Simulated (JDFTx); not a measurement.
## A series of single points on Ni

System: Ni (Fm-3m, 1 atom in the cell).
Method: Kohn-Sham DFT of a periodic cell, LDA, PseudoDojo-SR-LDA-0.4.1-standard, spin-polarised (JDFTx 1.7.0 (patched build)).

The 7 runs differ only in the geometry, by an even scaling of the cell at fixed fractional positions. The structure derives from a Materials Project entry.

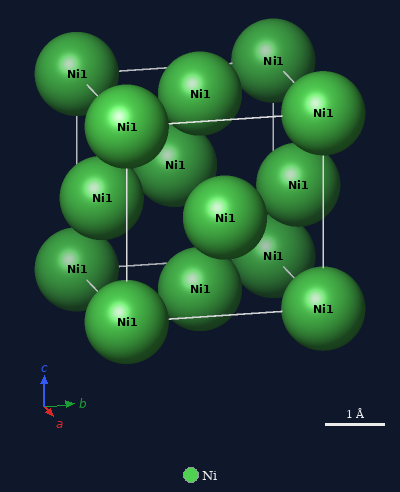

Figure 1. The structure of run 4 (spheres-only view of the cell 4 times as large as that of the calculation, set on its symmetry axes, seen slightly off an axis; atoms are numbered from 1 in the order of the input).

## Input of run 4
```
lattice Face-Centered Cubic 6.5670739299
coords-type Lattice
ion Ni     0.0000000000     0.0000000000     0.0000000000 1

ion-species pseudo/Ni.upf
elec-cutoff 49
elec-ex-corr lda-PW
kpoint-folding 13 13 13
elec-smearing Fermi 0.0018374661
elec-n-bands 15
spintype z-spin
initial-magnetic-moments Ni 1
elec-initial-magnetization 1 no
electronic-SCF nIterations 100 energyDiffThreshold 1e-09
electronic-minimize nIterations 30 energyDiffThreshold 1e-7
forces-output-coords Cartesian

dump-name run.$VAR
dump End Ecomponents EigStats BandEigs Kpoints Forces Stress
```

Command:
```bash
jdftx -c 1 -i Ni.in -o Ni.out
```

Lattice vectors (Å) and fractional positions of run 4:
```
   0.000000    1.737573    1.737573
   1.737573    0.000000    1.737573
   1.737573    1.737573    0.000000
Ni  0.000000  0.000000  0.000000
```

Run 5 has the same physical settings and fractional positions; its lattice vectors (Å) are:
```
   0.000000    1.749080    1.749080
   1.749080    0.000000    1.749080
   1.749080    1.749080    0.000000
```

## Results, with one run withheld

| run | volume per atom (Å³) | free energy per atom, from the lowest run given (meV) | pressure (GPa) |
| --- | --- | --- | --- |
| 1 | 9.862 | 2.31 | 4.55 |
| 2 | 10.072 | 0.00 | −1.00 |
| 3 | 10.282 | 4.54 | −5.91 |
| 4 | 10.492 | 15.13 | −10.26 |
| 5 | 10.702 | ? | ? |
| 6 | 10.912 | 51.76 | −17.49 |
| 7 | 11.122 | 76.62 | −20.49 |

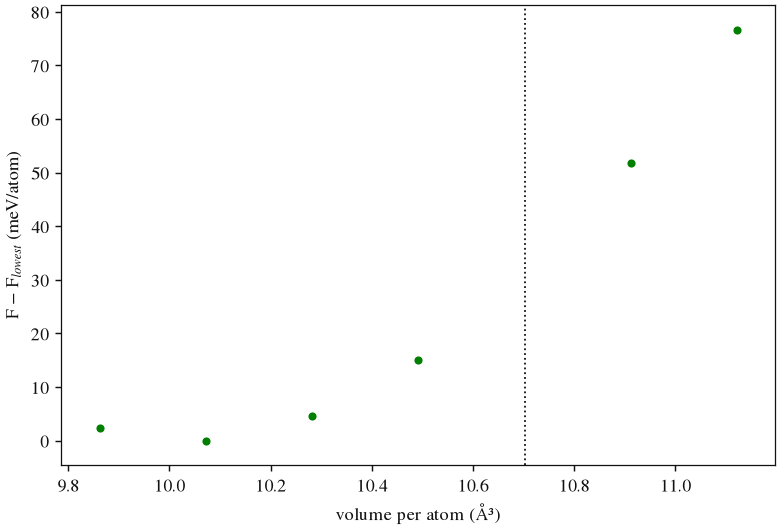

Figure 2. Free energy per atom of the runs given; the dotted line marks run 5.

Estimate the energy of run 5 from the others.

A cubic polynomial in V^(−2/3) (the Birch–Murnaghan form), fitted to the 6 runs given, misses them by under 0.01 meV per atom. With x = V^(−2/3) − 0.20933 Å⁻², it reads F = 12.056 − 4299.8 x + 3.7532e+05 x² + 7.9213e+05 x³ (meV per atom). At run 5 it gives 31.08 meV per atom, and the run itself gives 31.08. The slope of the fit gives a pressure −dF/dV of −14.05 GPa there, and the run prints −14.10 GPa. The two needn't agree exactly: the fit is approximate, and the printed stress carries an error of its own. The fit has its minimum at 10.034 Å³ per atom, where V d²F/dV² gives 255 GPa: the bulk modulus at this level, since symmetry fixes the shape and the positions.

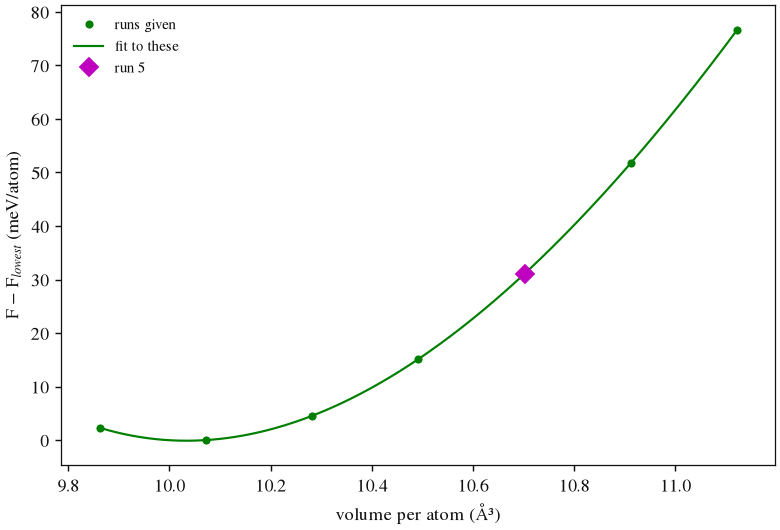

Figure 3. The fit and the withheld run.

## Some lines of the output (run 5)
```
[...]
elec-smearing Fermi 0.00183747
unit cell volume = 72.2197
     Etot =     -164.1904681774717858
        F =     -164.1909717264846620
	HOMO-LUMO gap: +0.000087
	Optical gap  : +0.003227 at state 152 ( [ +0.076923 +0.384615 +0.461538 ] spin -1 )
```

Timing: 7 timed runs behind this (LDA equation of state) took 66 to 77 s of wall time each (median 71 s), on one thread of Arm Neoverse V2. The hosts were shared with other jobs.
